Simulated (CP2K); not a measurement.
**Energy of La2O3 along an even scaling of the cell**

System: La2O3 (5 atoms in the cell).
Method: Kohn-Sham DFT of a periodic cell, PBEsol, GTH-PBE with UZH-TZVP basis, no spin polarisation (CP2K 2026.2).

The 6 runs differ only in the geometry, by an even scaling of the cell at fixed fractional positions. The structure derives from a Materials Project entry.

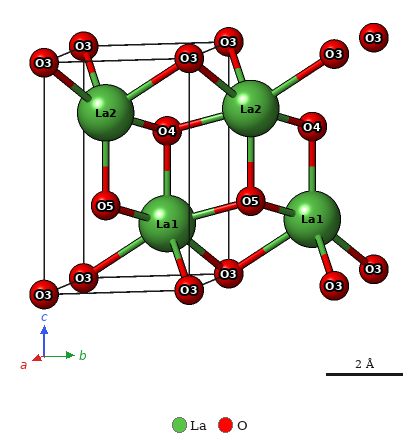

Figure 1. The structure of run 4 (ball-and-stick view of the cell of the calculation, repeated 1 × 2 × 1, seen slightly off an axis; atoms are numbered from 1 in the order of the input).

**Input of run 4**
```
&GLOBAL
  PROJECT la2o3_eos
  RUN_TYPE ENERGY_FORCE
  PRINT_LEVEL LOW
&END GLOBAL
&FORCE_EVAL
  METHOD QS
  STRESS_TENSOR ANALYTICAL
  &DFT
    BASIS_SET_FILE_NAME BASIS_MOLOPT_UCL
    BASIS_SET_FILE_NAME BASIS_MOLOPT_UZH
    POTENTIAL_FILE_NAME GTH_POTENTIALS
    WFN_RESTART_FILE_NAME previous-RESTART.kp
    &MGRID
      CUTOFF 600
      REL_CUTOFF 60
      NGRIDS 4
    &END MGRID
    &QS
      METHOD GPW
      EPS_DEFAULT 1.0E-10
    &END QS
    &KPOINTS
      SCHEME MONKHORST-PACK 8 8 5
      GAMMA_CENTERED T
      SYMMETRY T
      SYMMETRY_BACKEND SPGLIB
    &END KPOINTS
    &SCF
      SCF_GUESS RESTART
      EPS_SCF 1.0E-6
      MAX_SCF 100
      ADDED_MOS 26
      CHOLESKY OFF
      EPS_EIGVAL 1.0E-7
      &DIAGONALIZATION ON
        ALGORITHM STANDARD
      &END DIAGONALIZATION
      &MIXING ON
        METHOD BROYDEN_MIXING
        ALPHA 0.4
        BETA 1.5
        NBUFFER 8
      &END MIXING
      &SMEAR ON
        METHOD FERMI_DIRAC
        ELECTRONIC_TEMPERATURE [K] 580.226
      &END SMEAR
    &END SCF
    &XC
      &XC_FUNCTIONAL
        &GGA_X_PBE_SOL
        &END GGA_X_PBE_SOL
        &GGA_C_PBE_SOL
        &END GGA_C_PBE_SOL
      &END XC_FUNCTIONAL
    &END XC
    &PRINT
      &KPOINTS ON
      &END KPOINTS
      &MULLIKEN ON
      &END MULLIKEN
      &MO ON
        ENERGIES T
        OCCUPATION_NUMBERS T
        &EACH
          QS_SCF 0
        &END EACH
        ADD_LAST NUMERIC
      &END MO
    &END PRINT
  &END DFT
  &SUBSYS
    &CELL
      A 3.9568102782 0.0000000000 0.0000000000
      B -1.9784051391 3.4266982189 0.0000000000
      C 0.0000000000 0.0000000000 6.1524312130
      PERIODIC XYZ
    &END CELL
    &COORD
      La  -0.0000000002 2.2844654794 1.5149480834
      La  1.9784051393 1.1422327395 4.6374831296
      O   0.0000000000 0.0000000000 0.0000000000
      O   -0.0000000002 2.2844654794 3.9737977952
      O   1.9784051393 1.1422327395 2.1786334178
    &END COORD
    &KIND La
      BASIS_SET TZVP-MOLOPT-SR-GTH-q11
      POTENTIAL GTH-PBE-q11
    &END KIND
    &KIND O
      BASIS_SET TZVP-MOLOPT-PBE-GTH-q6
      POTENTIAL GTH-PBE-q6
      POTENTIAL_FILE_NAME POTENTIAL_UZH
    &END KIND
    &PRINT
      &ATOMIC_COORDINATES ON
      &END ATOMIC_COORDINATES
      &CELL ON
      &END CELL
    &END PRINT
  &END SUBSYS
  &PRINT
    &FORCES ON
    &END FORCES
    &STRESS_TENSOR ON
    &END STRESS_TENSOR
  &END PRINT
&END FORCE_EVAL
```

Command:
```bash
OMP_NUM_THREADS=1 mpirun -n 4 cp2k.psmp -i la2o3_eos.inp -o la2o3_eos.out
```

Run 2 differs from it as follows:
```diff
-      A 3.9568102782 0.0000000000 0.0000000000
-      B -1.9784051391 3.4266982189 0.0000000000
-      C 0.0000000000 0.0000000000 6.1524312130
+      A 3.8776527457 0.0000000000 0.0000000000
+      B -1.9388263728 3.3581457848 0.0000000000
+      C 0.0000000000 0.0000000000 6.0293494275
-      La  -0.0000000002 2.2844654794 1.5149480834
-      La  1.9784051393 1.1422327395 4.6374831296
+      La  -0.0000000002 2.2387638566 1.4846409562
+      La  1.9388263731 1.1193819282 4.5447084713
-      O   -0.0000000002 2.2844654794 3.9737977952
-      O   1.9784051393 1.1422327395 2.1786334178
+      O   -0.0000000002 2.2387638566 3.8943004208
+      O   1.9388263731 1.1193819282 2.1350490067
```

**Results, with one run withheld**

| run | volume per atom (Å³) | free energy per atom, from the lowest run given (meV) | pressure (GPa) | gap on the mesh (eV) |
| --- | --- | --- | --- | --- |
| 1 | 15.375 | 23.50 | 9.25 | 3.87 |
| 2 | 15.703 | ? | ? | ? |
| 3 | 16.030 | 0.00 | 2.49 | 3.88 |
| 4 | 16.684 | 1.39 | −2.99 | 3.87 |
| 5 | 17.011 | 9.91 | −5.32 | 3.87 |
| 6 | 17.338 | 22.96 | −7.42 | 3.86 |

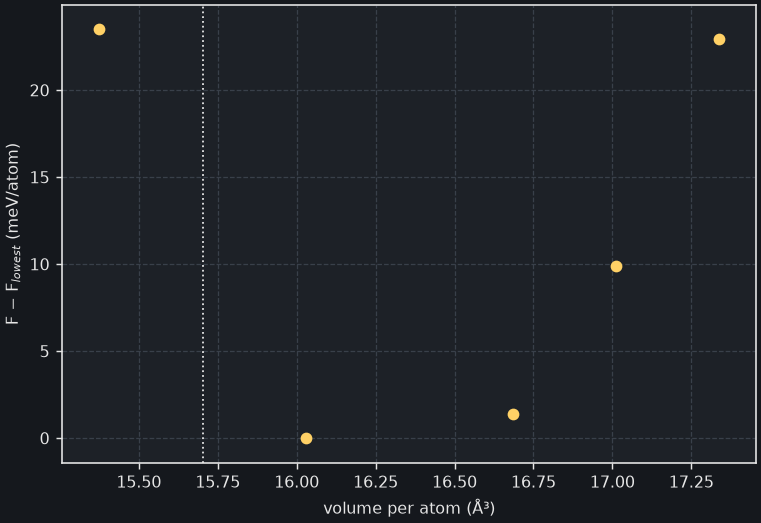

Figure 2. Free energy per atom of the runs given; the dotted line marks run 2.

What should run 2 give?

A cubic polynomial in V^(−2/3) (the Birch–Murnaghan form), fitted to the 5 runs given, misses them by under 0.01 meV per atom. With x = V^(−2/3) − 0.15453 Å⁻², it reads F = −1.5559 − 1247 x + 6.5385e+05 x² + 3.7851e+05 x³ (meV per atom). At run 2 it gives 8.28 meV per atom, and the run itself gives 8.30. The slope of the fit gives a pressure −dF/dV of 5.68 GPa there, and the run prints 5.69 GPa. The fit has its minimum at 16.311 Å³ per atom, where V d²F/dV² gives 138 GPa. Cell shape and fractional positions are held, so this is the stiffness under even scaling; the relaxed bulk modulus wasn't computed.

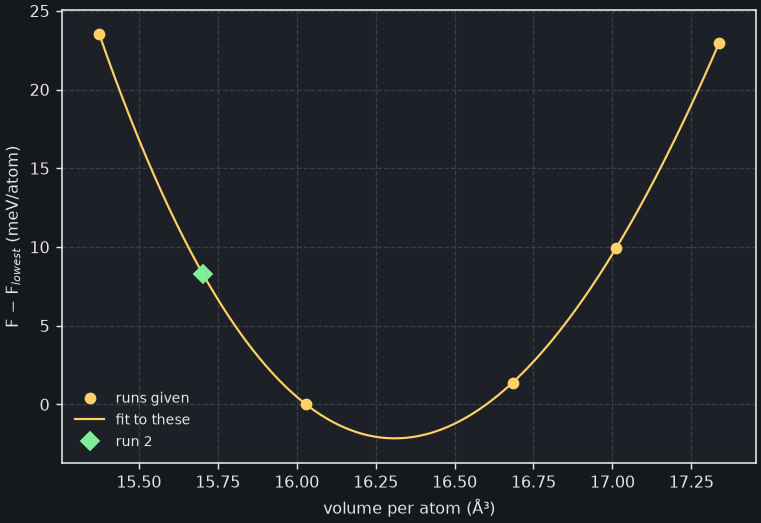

Figure 3. The fit and the withheld run.

**Some lines of the output (run 2)**
```
[...]
 CELL| Volume [angstrom^3]:                                            78.512519
 CELL_REF| Volume [angstrom^3]:                                        78.512519
                        Smear method:                                FERMI_DIRAC
  Step     Update method      Time    Convergence         Total energy    Change
  Fermi energy:                                                 0.34559760552912
  Total energy:                                              -111.60398122833672
  Total energy (extrapolated to T->0):                       -111.60398122833669
 MO| E(Fermi):            0.345598 a.u.          9.404189 eV
```

Run times: 6 timed runs behind this (PBEsol single point; inputs of 5 atoms) took 69 s to 2.2 min of wall time each (median 75 s), on 4 MPI ranks of Arm Neoverse V1. The hosts were shared, so the times are rough.
